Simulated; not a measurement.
Single-point calculation, with input and output: ZnS (part 1 of 2)

ZnS (32 atoms in the cell), computed with DFT PBE, scalar-relativistic, plane waves, PAW, no spin polarisation.

The structure derives from a Materials Project entry. It belongs to a series of runs on one base structure; here: the perfect crystal in a cell of 32 atoms.

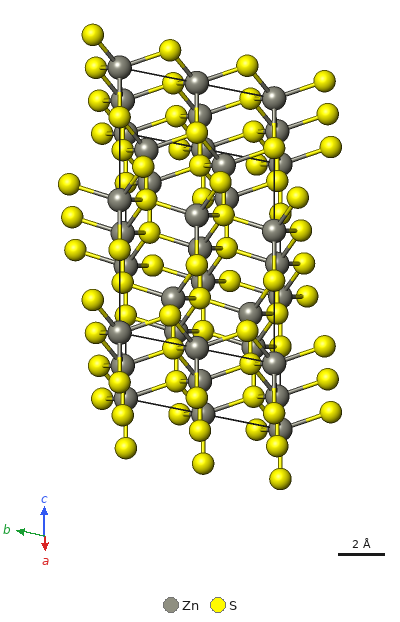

*The structure (ball-and-stick view of the cell of the calculation, seen at an oblique angle; bonded neighbours outside the cell are drawn too). An atom can appear more than once, as a periodic image.*

Near neighbours in the periodic cell (some may lie outside the picture): Zn has 4 S at 2.36 Å; S has 4 Zn at 2.36 Å.

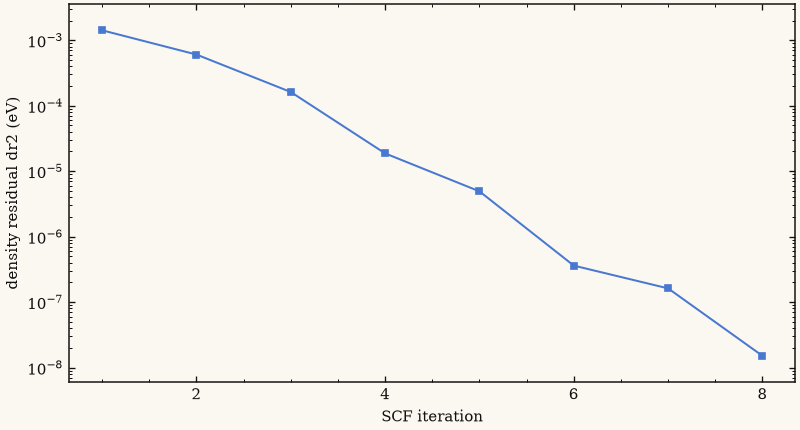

*Convergence of the self-consistent field: density residual dr2 against the SCF iteration.*

The residual falls at every step.

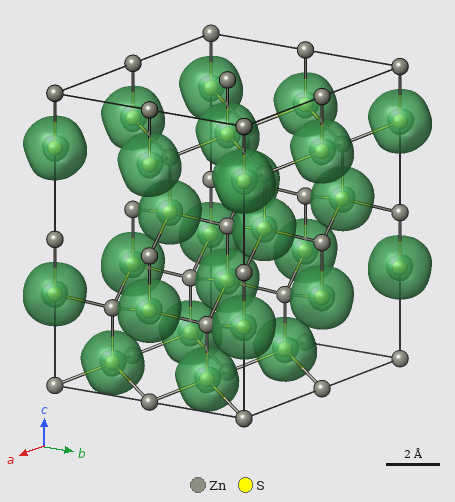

*Isosurface of the electron localisation function at 0.65 (green), seen at an oblique angle. Core shells and regions of very low density are left out. Sticks mark near contacts. The outline is the calculation cell.*

Profiles from the grid: Zn–S (2.36 Å): the ELF is about 0.55 at the midpoint. The plotted fields are those of the smooth pseudo-waves, so they aren't physical inside the PAW spheres.

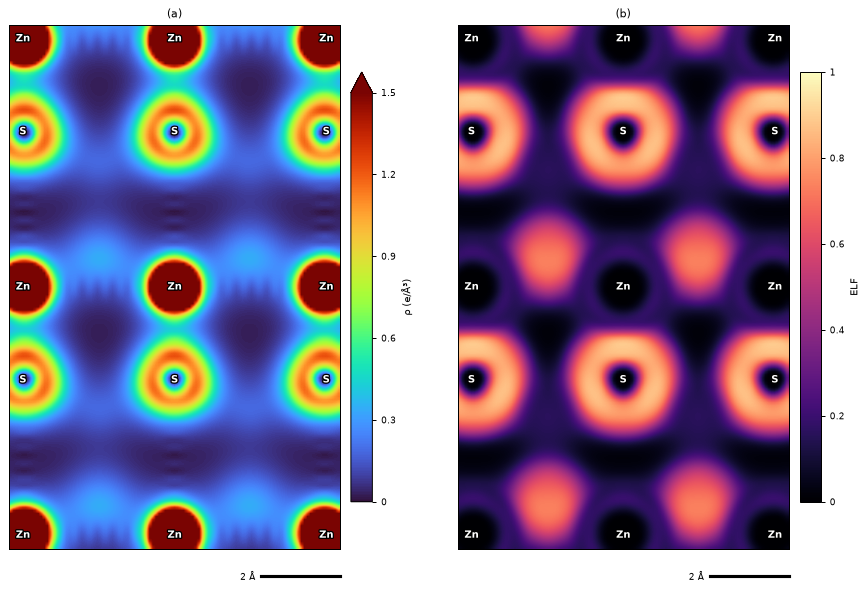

*(a) valence pseudo-density; (b) electron localisation function on the (100) plane of the calculation cell.*

The section cuts through Zn and S sites. Zn–S (2.36 Å): ρ is about 0.48 e/Å³ halfway; the ELF is about 0.55 at the midpoint. Away from the nuclei the density in this plane falls to 0.008 e/Å³ at its lowest.

The input that produced these results follows, with the program's output.

The input:
```yaml
crystal:
  lattice:
    - [3.8461551848, 6.6617361937, 0.0]
    - [3.8461551847, -6.6617361938, 0.0]
    - [0.0, 0.0, -12.5886853824]
  atoms:
    - { symbol: Zn, position: [0.3333333333, 0.6666666667, 0.2499616464] }
    - { symbol: Zn, position: [0.3333333333, 0.1666666667, 0.2499616464] }
    - { symbol: Zn, position: [0.8333333333, 0.6666666667, 0.2499616464] }
    - { symbol: Zn, position: [0.8333333333, 0.1666666667, 0.2499616464] }
    - { symbol: Zn, position: [0.1666666667, 0.3333333333, 0.7499616464] }
    - { symbol: Zn, position: [0.1666666667, 0.8333333333, 0.7499616464] }
    - { symbol: Zn, position: [0.6666666667, 0.3333333333, 0.7499616464] }
    - { symbol: Zn, position: [0.6666666667, 0.8333333333, 0.7499616464] }
    - { symbol: Zn, position: [0.5, 0.0, 0.4999144919] }
    - { symbol: Zn, position: [0.5, 0.5, 0.4999144919] }
    - { symbol: Zn, position: [0.0, 0.0, 0.4999144919] }
    - { symbol: Zn, position: [0.0, 0.5, 0.4999144919] }
    - { symbol: Zn, position: [0.5, 0.5, 0.9999144919] }
    - { symbol: Zn, position: [0.5, 0.0, 0.9999144919] }
    - { symbol: Zn, position: [0.0, 0.5, 0.9999144919] }
    - { symbol: Zn, position: [0.0, 0.0, 0.9999144919] }
    - { symbol: S, position: [0.3333333333, 0.6666666667, 0.0623885066] }
    - { symbol: S, position: [0.3333333333, 0.1666666667, 0.0623885066] }
    - { symbol: S, position: [0.8333333333, 0.6666666667, 0.0623885066] }
    - { symbol: S, position: [0.8333333333, 0.1666666667, 0.0623885066] }
    - { symbol: S, position: [0.1666666667, 0.3333333333, 0.5623885066] }
    - { symbol: S, position: [0.1666666667, 0.8333333333, 0.5623885066] }
    - { symbol: S, position: [0.6666666667, 0.3333333333, 0.5623885066] }
    - { symbol: S, position: [0.6666666667, 0.8333333333, 0.5623885066] }
    - { symbol: S, position: [0.0, 0.5, 0.3127363551] }
    - { symbol: S, position: [0.0, 1.0, 0.3127363551] }
    - { symbol: S, position: [0.5, 0.5, 0.3127363551] }
    - { symbol: S, position: [0.5, 0.0, 0.3127363551] }
    - { symbol: S, position: [0.5, 0.5, 0.8127363551] }
    - { symbol: S, position: [0.5, 0.0, 0.8127363551] }
    - { symbol: S, position: [0.0, 0.5, 0.8127363551] }
    - { symbol: S, position: [0.0, 0.0, 0.8127363551] }
basis:
  ecutwfc: 420
  xc_grid: 2
kpoints:
  mp_grid: { grid: [2, 2, 2], shift: [0.0, 0.0, 0.0] }
hamiltonian:
  xc: pbe
scf:
  occupations: { method: gaussian, width: 0.01 }
output:
  forces: true
  stress: true
  eigenvalues: true
  write_density: true
  write_potential: true
  elf: true
  volumetric_format: npy
```

Launched with:
```bash
dft run input.yaml --threads 4 --pin off --max-ram 10240MiB --backend cpu --events-out ev --progress --plain --runs-dir out
```

Output:
```
Engine: dft, x86_64-unknown-linux-gnu
Pseudopotentials: kind: paw
Pseudopotential: Zn, paw, valence charge 12, recommended cutoff 420 eV (normal), Zn.paw
Pseudopotential: S, paw, valence charge 6, recommended cutoff 420 eV (normal), S.paw
Functional definition: PBE
  parameter kappa = 0.804
  parameter beta = 0.06672455060314922
  exchange = pbe_x(kappa = kappa, mu = beta*pi^2/3)
  correlation = pbe_c(beta = beta)
Crystal: 32 atoms, lattice volume = 645.096 Å³
Basis set: ecut = 420 eV, 12517 PW (Γ), exchange–correlation on 108×108×180 points (8 copies of the dense FFT grid, shifted against one another)
Bands: 176, of which v1, the nominal top of the filled ones, is band 144 counted from 1 (143 counted from 0)
Symmetry: 48 space group operations
Space group: P63mc (ITA 186), of the structure as read, at distance tolerance 8.6e-5 Å
k-points: 4 of 8
Non-local potential: Zn, projectors of the file, l = 0: 2, l = 1: 2, l = 2: 3, l = 3: 1
Non-local potential: S, projectors of the file, l = 0: 2, l = 1: 2, l = 2: 2
PAW form: soft (Blöchl's): semilocal exchange-correlation on the pseudo side does not see the compensation charge
PAW one-centre angular grid: Zn, 590 points (default); XC on 64 Gauss nodes
PAW one-centre angular grid: S, 110 points (default); XC on 64 Gauss nodes
Initial density: superposition of atomic densities (neutral atoms: chi_scale 0, normalization atom), corrected by the library's trained network
Initial wavefunctions: pseudopotential atomic-orbital guess
Functional: x = pbe(κ = 0.804, μ = 0.2195149727645171), c = pbe(β = 0.06672455060314922)
SCF iter   1: F=—  HF=-67563.337294 eV  |F-HF|=—  |Δ(HF+E_count)|=         —  Δρ=5.52e-4  dr2=1.42e-3  ethr=1.77e-3  ⟨swp⟩=6.0  Hψ=2800  notcnv=0  defer=23
preconditioner: auto → Resta (q_TF=auto, 2.385 Å⁻¹)  ε∞=6.5  [insulator: Δε(μ)=2.044 eV  Ē_g=10.566 eV  σ=0.010 eV  W_gap=1.00  n_scr=134 (ndim 8)  ℏωp=24.8 eV  f_vac=0.036  D(μ)=0.00/eV (n_scr^D=0)  ε∞_Penn≈6.5]
SCF iter   2: F=—  HF=-67563.343164 eV  |F-HF|=—  |Δ(HF+E_count)|=   5.87e-3  Δρ=3.73e-4  dr2=6.05e-4  ethr=4.93e-7  ⟨swp⟩=3.0  Hψ=1850  notcnv=0  defer=89
SCF iter   3: F=—  HF=-67563.343730 eV  |F-HF|=—  |Δ(HF+E_count)|=   5.66e-4  Δρ=1.58e-4  dr2=1.62e-4  ethr=2.10e-7  ⟨swp⟩=2.0  Hψ=1081  notcnv=0  defer=89
SCF iter   4: F=—  HF=-67563.343849 eV  |F-HF|=—  |Δ(HF+E_count)|=   1.18e-4  Δρ=4.75e-5  dr2=1.87e-5  ethr=5.61e-8  ⟨swp⟩=2.0  Hψ=1177  notcnv=0  defer=89
SCF iter   5: F=—  HF=-67563.343203 eV  |F-HF|=—  |Δ(HF+E_count)|=   6.46e-4  Δρ=2.28e-5  dr2=4.92e-6  ethr=6.51e-9  ⟨swp⟩=2.0  Hψ=1113  notcnv=0  defer=89
SCF iter   6: F=—  HF=-67563.343205 eV  |F-HF|=—  |Δ(HF+E_count)|=   2.20e-6  Δρ=5.20e-6  dr2=3.61e-7  ethr=1.71e-9  ⟨swp⟩=2.2  Hψ=1147  notcnv=0  defer=89
SCF iter   7: F=—  HF=-67563.343205 eV  |F-HF|=—  |Δ(HF+E_count)|=   2.47e-7  Δρ=6.29e-6  dr2=1.62e-7  ethr=3.47e-11  ⟨swp⟩=18.2  Hψ=6406  notcnv=0
SCF iter   8: F=-67563.343205 eV  HF=-67563.343205 eV  |F-HF|=1.04e-8  |Δ(HF+E_count)|=   8.81e-8  Δρ=1.69e-6  dr2=1.51e-8  ethr=3.47e-11  ⟨swp⟩=8.0  Hψ=4229  notcnv=0
SCF 1 converged in 8 iterations: F = -67563.343205 eV  dr2 = 1.51e-8
  greatest PAW one-centre occupation: 0.984 electrons in one spin orbital (limit 2), on the Zn atom at site 15 (counted from 0), in its partial waves of l = 2
SCF converged after 8 iterations
Free energy (F): -67563.343205 eV
Harris-Foulkes:  -67563.343205 eV  (|F-HF|=1.04e-8)
Internal energy: -67563.343205 eV  (E = F + TS)
E sigma→0 (E₀):  -67563.343205 eV
Fermi energy:    6.552731 eV
--- Per-component energies (eV) ---
  E_band       = 24.056199
  E_kinetic    = 3807.220308
  E_local      = -32908.174241  (includes V_loc(G=0)·N_el)
  E_nonlocal   = 10287.444995
  E_hartree    = 13755.565073
  E_xc         = -3746.153319
  E_vxc        = -2227.157209  (∫ρ·V_xc dr)
  E_paw        = -38861.447175  (= ΣΔE_a)
  E_vpaw       = -6446.411484  (= ΣTr[D̂ρ^β])
  E_aug_tail   = -0.005591  (compensation charges beyond the density's cutoff)
  E_ewald      = -19897.793255
  E_smearing   = -0.000000  (= −TS)
  E_closure    = -0.000000  (closes the sum)
  Σ components = -67563.343205   (vs F -67563.343205, Δ=0.00e0)
--- Forces (eV/Å), atoms counted from 1 ---
  atom   1  Zn     0.00000000     0.00000000     0.01414047
  atom   2  Zn     0.00000000     0.00000000     0.01414047
  atom   3  Zn     0.00000000    -0.00000000     0.01414047
  atom   4  Zn     0.00000000     0.00000000     0.01414047
  atom   5  Zn    -0.00000000    -0.00000000     0.01414047
  atom   6  Zn    -0.00000000    -0.00000000     0.01414047
  atom   7  Zn    -0.00000000    -0.00000000     0.01414047
  atom   8  Zn    -0.00000000    -0.00000000     0.01414047
  atom   9  Zn     0.00000000     0.00000000     0.01215857
  atom  10  Zn     0.00000000    -0.00000000     0.01215857
  atom  11  Zn     0.00000000     0.00000000     0.01215857
  atom  12  Zn     0.00000000     0.00000000     0.01215857
  atom  13  Zn    -0.00000000    -0.00000000     0.01215857
  atom  14  Zn    -0.00000000    -0.00000000     0.01215857
  atom  15  Zn    -0.00000000     0.00000000     0.01215857
  atom  16  Zn    -0.00000000    -0.00000000     0.01215857
  atom  17  S      0.00000000    -0.00000000    -0.01405689
  atom  18  S      0.00000000     0.00000000    -0.01405689
  atom  19  S      0.00000000     0.00000000    -0.01405689
  atom  20  S      0.00000000     0.00000000    -0.01405689
  atom  21  S     -0.00000000    -0.00000000    -0.01405689
  atom  22  S     -0.00000000     0.00000000    -0.01405689
  atom  23  S     -0.00000000    -0.00000000    -0.01405689
  atom  24  S     -0.00000000     0.00000000    -0.01405689
  atom  25  S     -0.00000000     0.00000000    -0.01224555
  atom  26  S     -0.00000000    -0.00000000    -0.01224555
  atom  27  S     -0.00000000     0.00000000    -0.01224555
  atom  28  S     -0.00000000     0.00000000    -0.01224555
  atom  29  S      0.00000000     0.00000000    -0.01224555
  atom  30  S      0.00000000     0.00000000    -0.01224555
  atom  31  S      0.00000000    -0.00000000    -0.01224555
  atom  32  S      0.00000000     0.00000000    -0.01224555
  max |Σ_I F_I| component: 2.72e-5 eV/Å
--- Stress (GPa, compression-positive) ---
        0.329540      -0.000000       0.000000
       -0.000000       0.329540       0.000000
        0.000000      -0.000000      -0.070197
  P = ⅓ Tr σ = 0.1963 GPa (1.963 kbar)
--- Band table (eV) ---
```

Timing: a run of the PBE single point behind this (32 atoms in its input) took 13 s (wall time) on 4 threads of Intel Xeon Platinum 8259CL (Skylake/Cascade Lake), with a peak memory of 2.4 GiB. The host was shared, so the time is rough. The program was a development build.
